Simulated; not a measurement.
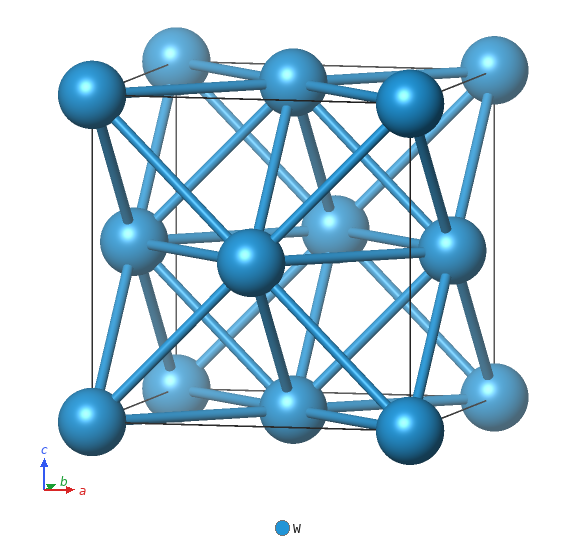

We look at a ball-and-stick model of the crystal slightly off an axis. One conventional unit cell is framed, with atoms on its boundary repeated.

W, face-centred cubic (Cu type), space group Fm-3m (No. 225), a = 4.037 Å, b = 4.037 Å, c = 4.037 Å, α = 90.00°, β = 90.00°, γ = 90.00°. The structure was taken from a structure as deposited in the Crystallography Open Database. Earlier steps of the study may have refined or changed the cell and positions. It was the input of a calculation with the program.

This one geometry was computed with an electronic-structure code (DFT, plane waves, PAW) at four levels of theory: PBEsol, r2SCAN, PBE with spin-orbit coupling and PBE.

Question: Which level gives the highest pressure at this volume, and what does that say about its equilibrium volume?

Answer: Highest: PBE with spin-orbit coupling (0.7 GPa), which points to the largest equilibrium volume. Lowest, with the smallest volume: PBEsol (-8.2 GPa). Levels within 0.5 GPa of each other can't be told apart.

Question: How does the band gap change with the level of theory?

Answer: All levels give a metal.

Question: Collect the results in a table.

Answer:
| level | cutoff (eV) | k-mesh of the run's cell | gap (eV) | pressure (GPa) |
| --- | --- | --- | --- | --- |
| PBEsol | 420 | 18×18×18 | metal | -8.2 |
| r2SCAN | 500 | 18×18×18 | metal | -4.4 |
| PBE with spin-orbit coupling | 420 | 18×18×18 | metal | 0.7 |
| PBE | 420 | 18×18×18 | metal | 0.0 |

Gaps are taken on the k-mesh, the band path or extra points of each run.

Wall times: PBE single point, 7.8 s; PBEsol single point, 8.6 s; PBE single point with spin-orbit coupling, 13 s; r2SCAN single point, 16 s. They ran on one thread of Arm Neoverse V2. Launch command: `dft run input.yaml --threads 1 --pin off --max-ram 2560MiB --backend cpu --events-out ev --progress --plain --runs-dir out`. This isn't a like-for-like benchmark. The hosts were shared with other jobs. The program was a development build.
